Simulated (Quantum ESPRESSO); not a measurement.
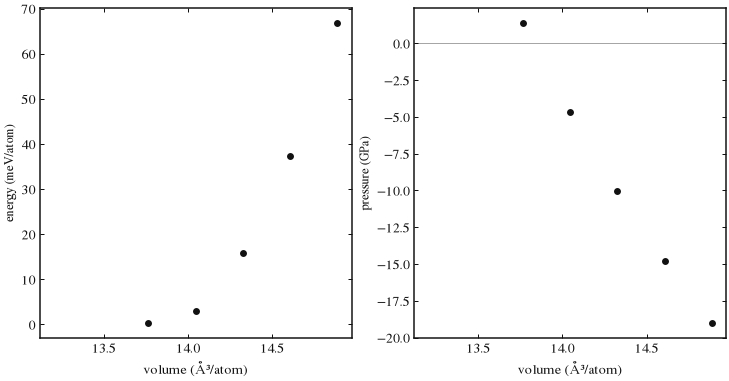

Plotted: energy and pressure against volume for Ru, space group Fm-3m (No. 225).

The given structure:
```xyz
1
Lattice="0.0000 1.9150 1.9150 1.9150 0.0000 1.9150 1.9150 1.9150 0.0000" Properties=species:S:1:pos:R:3 pbc="T T T"
Ru    0.0000    0.0000    0.0000
```

Computed with Quantum ESPRESSO 7.5: plane-wave DFT, no spin polarisation; energies at scaled volumes of the given cell, shape and fractions fixed, counted from the fit's minimum, third-order Birch-Murnaghan fit. Level: PBE.

k mesh 12×12×12; occupations Fermi–Dirac; smearing width 0.05 eV; potentials SSSP 1.3 efficiency PBE; wave cutoff 816.3 eV; density cutoff 3265 eV.

The points at volume 13.20 Å³/atom and 13.48 Å³/atom are left out of the plot. What values does the calculation give there?

```tsv
volume (Å³/atom)	energy (meV/atom)	pressure (GPa)
13.20	30.10	15.83
13.48	8.87	8.18
```

The PBE equation of state behind this took 31 s (wall time) on one thread of Intel Xeon 6975P-C (Granite Rapids). The command was `OMP_NUM_THREADS=1 pw.x -in pw.in > pw.out`. The host was shared with other jobs.
